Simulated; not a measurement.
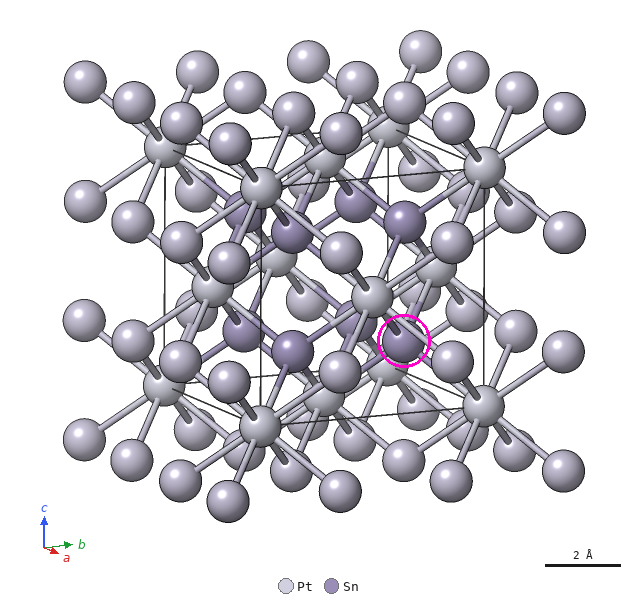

Ball-and-stick drawing of the structure, looking slightly off an axis. The edges of the drawn cell (a repeat of the simulation cell) are marked. Every bond is drawn to its end, so some atoms lie outside the box, in fainter colours.

Edges and angles: a = 6.553 Å, b = 6.553 Å, c = 6.554 Å, α = 89.39°, β = 89.39°, γ = 90.00°.

Pairs joined by sticks: Pt–Sn up to 3.16 Å (cut-off distances).

### What is the formula of the compound?

Sn₂Pt. The cell holds 8 Sn, 4 Pt, counting shared atoms by their share.

### Give the element and the coordination of the marked atom.

It is a tin atom, bonded to four Pt in a tetrahedral arrangement at about 2.8 Å.

### Does the bonding give isolated units, chains, sheets or a framework?

The bonds build a three-dimensional framework.

### From which higher-symmetry structure does this one deviate slightly?

Strictly the space group is C2/m (No. 12, within 0.01 Å). It is a distorted form of a face-centred cubic structure, space group Fm-3m (No. 225) within 0.25 Å: fluorite (CaF₂ type).

Source of the structure: a structure based on an entry of the Crystallography Open Database. Later steps of the study changed the cell or its atoms. The atoms were relaxed in a fixed cell with DFT PBE, scalar-relativistic, plane waves, PAW.

The PBE relaxation behind this (6 atoms in its input) took 2.1 min of wall time on one thread (processor not recorded). The program was a development build.
